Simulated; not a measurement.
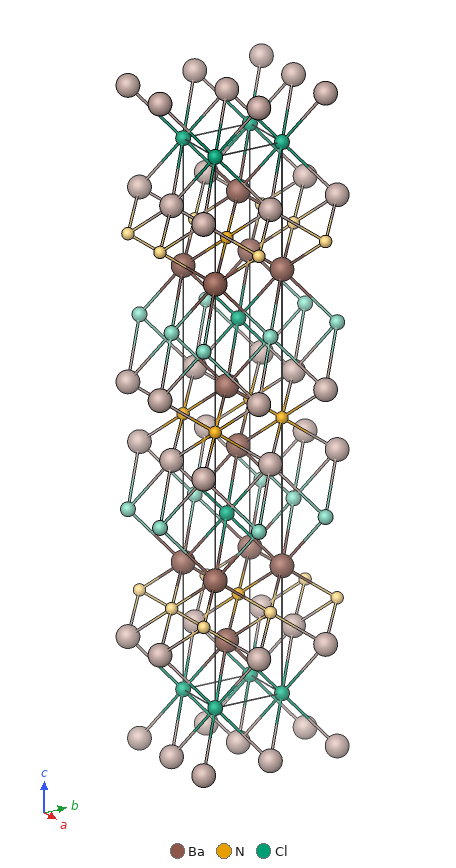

Ball-and-stick representation of a periodic structure, projected slightly off an axis. The parallelepiped is the conventional unit cell. Outside the box, the atoms bonded to those within are drawn, in fainter colours.

Ba$_{2}$NCl, space group R-3m (No. 166), a = 4.103 Å, b = 4.103 Å, c = 22.870 Å, α = 90.00°, β = 90.00°, γ = 120.00°. Origin of the cell: a structure listed in the Materials Project. Earlier steps of the study, as a rule a relaxation of our own, may have changed the cell and positions, so they can lie some per cent off the listed ones. It went into a calculation with the program.

This one geometry was computed with an electronic-structure code (DFT, plane waves, PAW) at three levels of theory: HSE06, PBE and r2SCAN. It was relaxed beforehand with r2SCAN.

**How does the band gap change with the level of theory?**

PBE: a gap of 1.07 eV, direct; r2SCAN: a gap of 1.26 eV, direct; HSE06: a gap of 1.94 eV, direct.

**Collect the results in a table.**

| level | cutoff (eV) | k-mesh of the run's cell | gap (eV) | pressure (GPa) |
| --- | --- | --- | --- | --- |
| HSE06 | 420 | 6×6×6 | 1.94 | -0.2 |
| PBE | 420 | 8×8×8 | 1.07 | 0.6 |
| r2SCAN | 500 | 8×8×8 | 1.26 | 0.0 |

Gaps are taken on the k-mesh, the band path or extra points of each run.

Wall time of the runs with 4 atoms in the input: PBE single point, 3.1 s; r2SCAN single point, 8.1 s; HSE06 single point, 3.7 min. They ran on 4 threads of Arm Neoverse V1. Launch command: `dft run input.yaml --threads 4 --pin off --max-ram 4608MiB --backend cpu --events-out ev --progress --plain --runs-dir out`. This isn't a like-for-like benchmark. The hosts were shared with other jobs. The program was a development build.
